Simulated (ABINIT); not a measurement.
# Sn (Immm) in ABINIT: convergence with pawecutdg

Aim: find how far pawecutdg must go before the results for Sn settle, at PBE. This setting moves, with any that are tied to it; all else stays.

All numbers are computed with ABINIT 10.8.3 (patched build); they aren't measurements. Logs are shortened: lines on timing, memory, paths and dates and some standing lists are left out, and cuts for length are marked. The log counts tension as positive stress, the text compression.

**1. Starting point**

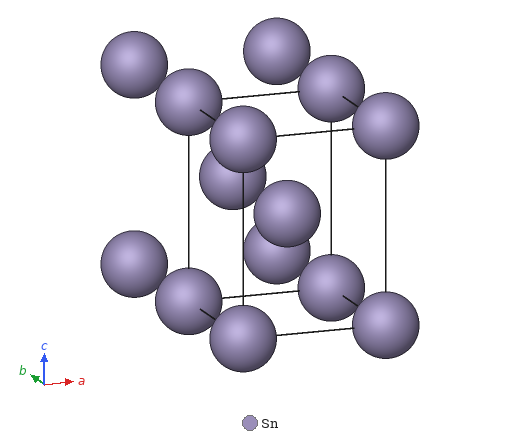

The structure, seen slightly off an axis (tin purple).

This isn't the form of Sn at room conditions, which is tetragonal (white tin).

**2. With pawecutdg 22 Ha**

File run.abi:

```
# Pseudopotentials
pp_dirpath "./"
pseudos "Sn.GGA_PBE-JTH.xml"

# Structure
acell 3*1.0
rprim
    -3.2626858535     3.3552975514     4.4188259657
     3.2626858535    -3.3552975514     4.4188259657
     3.2626858535     3.3552975514    -4.4188259657
ntypat 1
znucl 50
natom 1
typat 1
xcart
     0.0000000000     0.0000000000     0.0000000000
chkprim 0
chksymtnons 0
tolsym 1.0e-6

# Plane-wave basis
ecut 598.650497 eV
pawecutdg 22.0
pawxcdev 0

# k points
kptopt 1
ngkpt 11 11 11
nshiftk 1
shiftk 0.0 0.0 0.0

# Exchange and correlation
ixc 11

# Bands and occupations
nband 11
occopt 6
tsmear 0.00183747

# SCF cycle
nstep 100
tolvrs 1.0e-9

# Output
iomode 3
prtwf 0
prtden 0
prteig 0
prtebands 0
enunit 1
```

Potentials or basis: JTH PAW PBE v2.0.

Command:

```
$ abinit run.abi > log 2>&1
```

run.abo:

```text
.Version 10.8.3 of ABINIT
 Symmetries : space group Im m m (# 71); Bravais oI (body-center ortho.)
================================================================================
 Values of the parameters that define the memory need of the present run
     intxc =       0    ionmov =       0      iscf =      17    lmnmax =      18
     lnmax =       6     mgfft =      30  mpssoang =       3    mqgrid =    3001
     natom =       1  nloc_mem =       2    nspden =       1   nspinor =       1
    nsppol =       1      nsym =       8    n1xccc =       1    ntypat =       1
    occopt =       6   xclevel =       2
       mpw =         967          nfft =       27000          nkpt =         216
 PAW method is used; the additional fine FFT grid is defined by:
   mgfftf=        30    nfftf =     27000
================================================================================
================================================================================

--------------------------------------------------------------------------------
------------- Echo of variables that govern the present computation ------------
--------------------------------------------------------------------------------
 -outvars: echo values of preprocessed input variables --------
            acell      1.0000000000E+00  1.0000000000E+00  1.0000000000E+00 Bohr
              amu      1.18710000E+02
          chkprim           0
      chksymtnons           0
             ecut      2.20000000E+01 Hartree
           enunit           1
                       outvar_i_n : Printing only first  50 k-points.
              ixc          11
                       outvar_i_n : Printing only first  50 k-points.
         kptrlatt       11    0    0      0   11    0      0    0   11
          kptrlen      7.08020394E+01
            natom           1
            nband          11
            ngfft          30      30      30
          ngfftdg          30      30      30
             nkpt         216
            nstep         100
             nsym           8
           ntypat           1
                       prtocc : prtvol=0, do not print more k-points.
           occopt           6
        pawecutdg      2.20000000E+01 Hartree
         pawxcdev           0
           prtden           0
        prtebands           0
           prteig           0
            prtwf           0
            rprim     -3.2626858535E+00  3.3552975514E+00  4.4188259657E+00
                       3.2626858535E+00 -3.3552975514E+00  4.4188259657E+00
                       3.2626858535E+00  3.3552975514E+00 -4.4188259657E+00
          spgroup          71
           tolsym      1.00000000E-06
           tolvrs      1.00000000E-09
           tsmear      1.83747000E-03 Hartree
            typat      1
           useylm           1
                       outvars : Printing only first  50 k-points.
            znucl       50.00000

================================================================================

 chkinp: Checking input parameters for consistency.

================================================================================
== DATASET  1 ==================================================================
[... 100 lines left out ...]
cartesian_forces: # hartree/bohr
- [ -0.00000000E+00,  -0.00000000E+00,  -0.00000000E+00, ]
force_length_stats: {min:   0.00000000E+00, max:   0.00000000E+00, mean:   0.00000000E+00, }
...

 Integrated electronic density in atomic spheres:
 ------------------------------------------------
 Atom  Sphere_radius  Integrated_density
    1        2.51086         11.81769186

================================================================================

 ----iterations are completed or convergence reached----

 Mean square residual over all n,k,spin=   58.183E-08; max=  13.732E-05
 reduced coordinates (array xred) for    1 atoms
       0.000000000000      0.000000000000      0.000000000000
 rms dE/dt=  0.0000E+00; max dE/dt=  0.0000E+00; dE/dt below (all hartree)
    1       0.000000000000      0.000000000000      0.000000000000

 cartesian coordinates (angstrom) at end:
    1      0.00000000000000     0.00000000000000     0.00000000000000

 cartesian forces (hartree/bohr) at end:
    1     -0.00000000000000    -0.00000000000000    -0.00000000000000
 frms,max,avg= 0.0000000E+00 0.0000000E+00   0.000E+00  0.000E+00  0.000E+00 h/b

 cartesian forces (eV/Angstrom) at end:
    1     -0.00000000000000    -0.00000000000000    -0.00000000000000
 frms,max,avg= 0.0000000E+00 0.0000000E+00   0.000E+00  0.000E+00  0.000E+00 e/A
 length scales=  1.000000000000  1.000000000000  1.000000000000 bohr
              =  0.529177210544  0.529177210544  0.529177210544 angstroms
 Fermi (or HOMO) energy (eV) =   6.05937   Average Vxc (eV)= -10.03243
 Eigenvalues (   eV  ) for nkpt= 216  k points:
 kpt#   1, nband= 11, wtk=  0.00075, kpt=  0.0000  0.0000  0.0000 (reduced coord)
 -15.51696  -15.50278  -15.48304  -15.45525  -15.42023   -4.72198   13.06659   13.21097
  13.61512   16.71855   17.14850
 prteigrs : prtvol=0 or 1, do not print more k-points.

--- !EnergyTerms
iteration_state     : {dtset: 1, }
comment             : Components of total free energy in Hartree
kinetic             :  1.16802656494763E+01
hartree             :  2.44047184010912E+01
xc                  : -6.85946300077159E+00
Ewald energy        : -4.89324109239566E+01
psp_core            :  1.86100697013544E+00
local_psp           : -6.75283990226087E+01
PAW spherical_terms :  1.56625202942564E+01
internal            : -6.97117616323775E+01
'-kT*entropy'       : -4.13714562647860E-06
total_energy        : -6.97117657695231E+01
total_energy_eV     : -1.89695378424385E+03
...

--- !EnergyTermsDC
iteration_state     : {dtset: 1, }
comment             : '"Double-counting" decomposition of free energy'
band_energy         : -5.44788738755179E+00
Ewald energy        : -4.89324109239566E+01
psp_core            :  1.86100697013544E+00
xc_dc               : -2.67223337890482E+01
PAW spherical_terms :  9.52987920593255E+00
internal            : -6.97117459244886E+01
'-kT*entropy'       : -4.13714562647860E-06
total_energy_dc     : -6.97117500616342E+01
total_energy_dc_eV  : -1.89695335681042E+03
...

--- !EnergyTermsWithPAWCore
iteration_state     : {dtset: 1, }
comment             : 'Components of total free energy, including PAW core contributions'
Total energy        : -6.17733653279613E+03
Total energy DC     : -6.17733651708824E+03
Total energy (eV)   : -1.68093890365325E+05
Total energy DC (eV): -1.68093889937891E+05
...

 Cartesian components of stress tensor (hartree/bohr^3)
  sigma(1 1)=  1.52994972E-05  sigma(3 2)=  0.00000000E+00
  sigma(2 2)=  8.31094130E-05  sigma(3 1)=  0.00000000E+00
  sigma(3 3)=  2.14207070E-05  sigma(2 1)=  0.00000000E+00

-Cartesian components of stress tensor (GPa)         [Pressure= -1.1752E+00 GPa]
- sigma(1 1)=  4.50126747E-01  sigma(3 2)=  0.00000000E+00
- sigma(2 2)=  2.44516335E+00  sigma(3 1)=  0.00000000E+00
- sigma(3 3)=  6.30218958E-01  sigma(2 1)=  0.00000000E+00

== END DATASET(S) ==============================================================
================================================================================

 -outvars: echo values of variables after computation  --------
            acell      1.0000000000E+00  1.0000000000E+00  1.0000000000E+00 Bohr
           etotal     -6.9711750062E+01
            fcart     -0.0000000000E+00 -0.0000000000E+00 -0.0000000000E+00
            rprim     -3.2626858535E+00  3.3552975514E+00  4.4188259657E+00
                       3.2626858535E+00 -3.3552975514E+00  4.4188259657E+00
                       3.2626858535E+00  3.3552975514E+00 -4.4188259657E+00
           strten      1.5299497153E-05  8.3109413030E-05  2.1420706992E-05
                       0.0000000000E+00  0.0000000000E+00  0.0000000000E+00
 Calculation completed.
```

It took 44 s on 1 thread of Arm Neoverse V2, shared host; peak memory 0.17 GiB.

What came out:

```
Free energy                                           : -1896.9534 eV
Pressure                                              : -1.2 GPa
Band gap on the k mesh                                : none (metal or under the smearing width)
Valence electrons inside the program's atomic spheres : Sn 11.82 (radii [1.3287] Å)
```

**3. With pawecutdg 26.4**

Changes to run.abi since step 2:

```diff
@@ -22,3 +22,3 @@
 ecut 598.650497 eV
-pawecutdg 22.0
+pawecutdg 26.4
 pawxcdev 0
```

Potentials or basis: JTH PAW PBE v2.0.

Command:

```
$ abinit run.abi > log 2>&1
```

Run time: 44 s. Hardware: 1 thread of Arm Neoverse V2, shared host; peak memory 0.17 GiB.

The run converged. Its results:

```yaml
Free_energy: -1896.9550 eV
Pressure: -1.2 GPa
Band_gap_on_the_k_mesh: none (metal or under the smearing width)
Valence_electrons_inside_the_program's_atomic_spheres: Sn 11.82 (radii [1.3287] Å)
```

**4. With pawecutdg 33**

Changes to run.abi since step 3:

```diff
@@ -22,3 +22,3 @@
 ecut 598.650497 eV
-pawecutdg 26.4
+pawecutdg 33.0
 pawxcdev 0
```

Command:

```
$ abinit run.abi > log 2>&1
```

It took 45 s on 1 thread of Arm Neoverse V2, shared host; peak memory 0.17 GiB.

Results (log left out):

```yaml
Free_energy: -1896.9556 eV
Pressure: -0.9 GPa
Band_gap_on_the_k_mesh: none (metal or under the smearing width)
Valence_electrons_inside_the_program's_atomic_spheres: Sn 11.82 (radii [1.3287] Å)
```

**5. With pawecutdg 39.6**

Changes to run.abi since step 4:

```diff
@@ -22,3 +22,3 @@
 ecut 598.650497 eV
-pawecutdg 33.0
+pawecutdg 39.6
 pawxcdev 0
```

Command:

```
$ abinit run.abi > log 2>&1
```

It took 45 s on 1 thread of Arm Neoverse V2, shared host; peak memory 0.17 GiB.

It converged, with:

- Free energy: -1896.9562 eV
- Pressure: -1.0 GPa
- Band gap on the k mesh: none (metal or under the smearing width)
- Valence electrons inside the program's atomic spheres: Sn 11.82 (radii [1.3287] Å)

**6. With pawecutdg 48.4**

Changes to run.abi since step 5:

```diff
@@ -22,3 +22,3 @@
 ecut 598.650497 eV
-pawecutdg 39.6
+pawecutdg 48.4
 pawxcdev 0
```

Potentials or basis: JTH PAW PBE v2.0.

Command:

```
$ abinit run.abi > log 2>&1
```

It took 49 s on 1 thread of Arm Neoverse V2, shared host; peak memory 0.18 GiB.

Results (log left out):

- Free energy: -1896.9567 eV
- Pressure: -1.0 GPa
- Band gap on the k mesh: none (metal or under the smearing width)
- Valence electrons inside the program's atomic spheres: Sn 11.82 (radii [1.3287] Å)

**7. With pawecutdg 59.4**

Changes to run.abi since step 6:

```diff
@@ -22,3 +22,3 @@
 ecut 598.650497 eV
-pawecutdg 48.4
+pawecutdg 59.4
 pawxcdev 0
```

Command:

```
$ abinit run.abi > log 2>&1
```

Wall time 49 s (1 thread of Arm Neoverse V2, shared host); peak memory 0.18 GiB.

Results (log left out):

| Quantity | Value |
| --- | --- |
| Free energy | -1896.9567 eV |
| Pressure | -1.0 GPa |
| Band gap on the k mesh | none (metal or under the smearing width) |
| Valence electrons inside the program's atomic spheres | Sn 11.82 (radii [1.3287] Å) |

**8. With pawecutdg 72.6**

Changes to run.abi since step 7:

```diff
@@ -22,3 +22,3 @@
 ecut 598.650497 eV
-pawecutdg 59.4
+pawecutdg 72.6
 pawxcdev 0
```

Command:

```
$ abinit run.abi > log 2>&1
```

It took 49 s on 1 thread of Arm Neoverse V2, shared host; peak memory 0.18 GiB.

The run converged. Its results:

| Item | Value |
| --- | --- |
| Free energy | -1896.9569 eV |
| Pressure | -1.0 GPa |
| Band gap on the k mesh | none (metal or under the smearing width) |
| Valence electrons inside the program's atomic spheres | Sn 11.82 (radii [1.3287] Å) |

**9. The series at a glance**

| pawecutdg | energy less the tightest run (meV/atom) | pressure (GPa) | SCF cycles | CPU time (s) | peak memory (GiB) |
| --- | --- | --- | --- | --- | --- |
| 22 Ha | 3.58 | -1.18 | 8 | 44 | 0.17 |
| 26.4 | 1.89 | -1.22 | 8 | 44 | 0.17 |
| 33 | 1.30 | -0.95 | 8 | 45 | 0.17 |
| 39.6 | 0.73 | -0.96 | 8 | 45 | 0.17 |
| 48.4 | 0.26 | -0.97 | 9 | 49 | 0.18 |
| 59.4 | 0.20 | -0.96 | 9 | 49 | 0.18 |
| 72.6 | 0.00 | -0.98 | 9 | 49 | 0.18 |

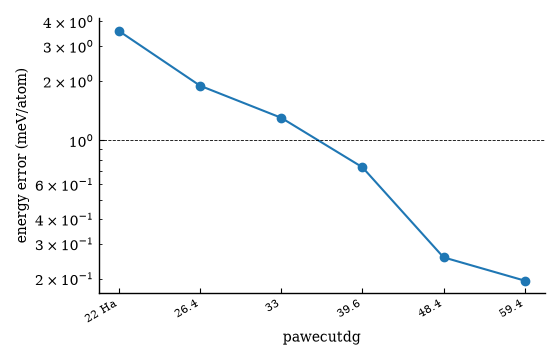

Size of the energy error against the tightest run, which is left out; errors under 0.01 meV/atom are drawn at 0.01, and the dashed line marks 1 meV/atom.

Against the tightest run, the energy stays within 1 meV/atom from 39.6 on; the pressure stays within 0.1 GPa from 33 on. The tightest run that finished is the yardstick and may itself not be fully converged.
